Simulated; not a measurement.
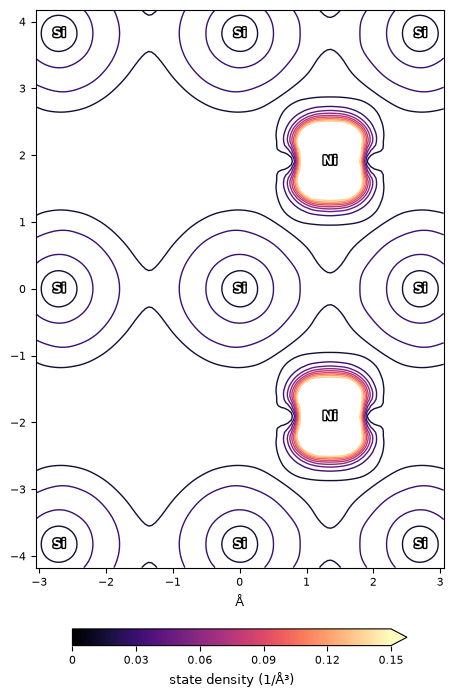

The picture shows: Si2Ni. Density of the Kohn–Sham states from −0.25 to +0.25 eV about the Fermi level (the states at the Fermi level), scaled to one electron a cell: a map on the (110) plane of the conventional cell.

Space group Fm-3m; the calculation finds a residual pressure of about 3 GPa at this fixed cell; spin-polarised.

All numbers below come from an electronic-structure code, DFT PBE, scalar-relativistic, plane waves, PAW.

In a PAW calculation such maps are meaningful between the atoms, not at the nuclei.

```
Si Ni
1.0
     5.40600    0.00000    0.00000
     0.00000    5.40600    0.00000
     0.00000    0.00000    5.40600
Si Ni
8 4
Direct
  0.25000 0.25000 0.25000
  0.75000 0.75000 0.25000
  0.75000 0.25000 0.75000
  0.25000 0.75000 0.75000
  0.75000 0.25000 0.25000
  0.25000 0.75000 0.25000
  0.25000 0.25000 0.75000
  0.75000 0.75000 0.75000
  0.00000 0.00000 0.00000
  0.50000 0.50000 0.00000
  0.50000 0.00000 0.50000
  0.00000 0.50000 0.50000
```

> What is the character of these states?

Löwdin projections on the PAW files' atomic orbitals give Ni 3d (40 %), Si 3s (35 %) and Si 3p (25 %).
In space (atomic cells sized by Bader volumes) the density divides as Ni about 50 % and Si about 50 %.
Little of the density lies between the atoms' surroundings.

Of two timed runs behind this (inputs of 3 atoms), the shorter took 18 s of wall time and the longer 31 s, on 2 threads of Arm Neoverse N1. Launch command: `dft run input.yaml --threads 2 --pin off --max-ram 4096MiB --backend cpu --events-out ev --progress --plain --runs-dir out`. The hosts were shared with other jobs. The program was a development build.
